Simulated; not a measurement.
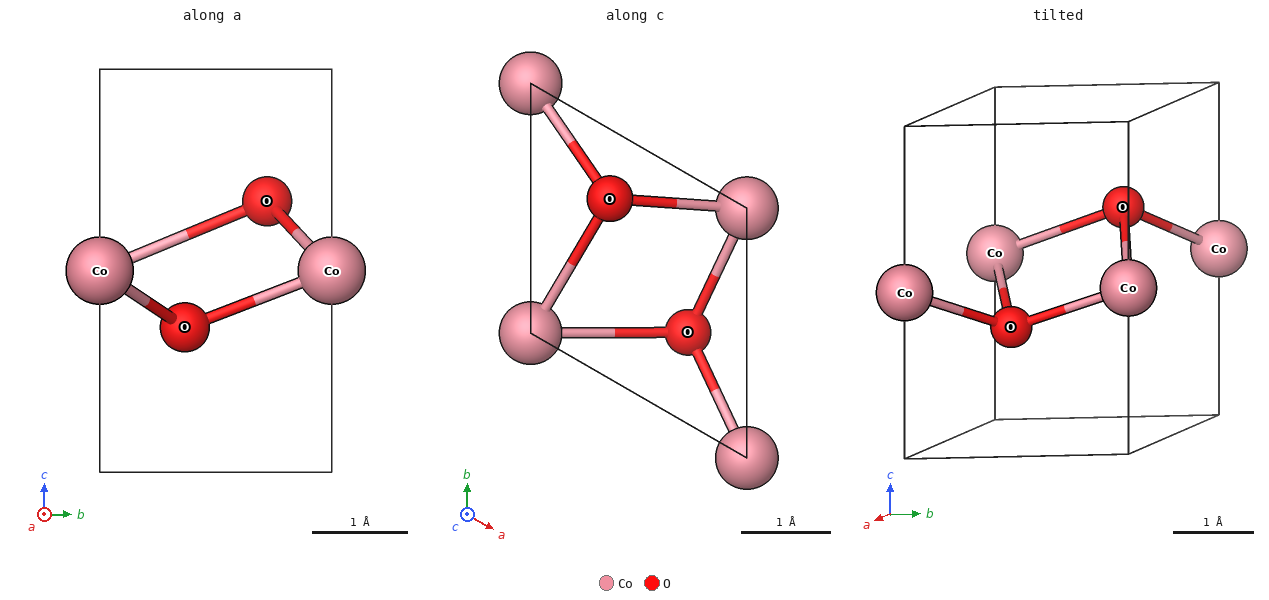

A ball-and-stick rendering, viewed along the a axis, along the c axis and slightly off an axis. Lines trace the edges of the unit cell. Cell: a = 2.821 Å, b = 2.821 Å, c = 4.240 Å, α = 90.00°, β = 90.00°, γ = 120.00°.

The material is CoO₂. The structure is triclinic, space group P1. It is a distorted form of a primitive hexagonal structure, space group P-3m1 (No. 164) within 0.45 Å: cadmium iodide (CdI₂, 1T) type. Cell content 1 Co, 2 O; Z = 1. The Co atoms are each bonded to six O at about 1.7 to 1.9 Å. Each O atom is coordinated by three Co in a trigonal pyramidal arrangement at about 1.7 to 1.9 Å. The contacts within bonding distance build CoO2 layers parallel to (001).

Origin of the cell: a structure as deposited in the Crystallography Open Database. Earlier steps of the study may have refined or changed the cell and positions. It was set up as input for a calculation with the program.

Time and hardware: the PBE+U single point behind this (3 atoms in its input) lasted 0.18 s of wall time on one thread (processor not recorded). Launch command: `dft run input.yaml --threads 1 --pin off --max-ram 1331MiB --backend cpu --events-out ev --progress --plain --runs-dir out`. The program was a development build.
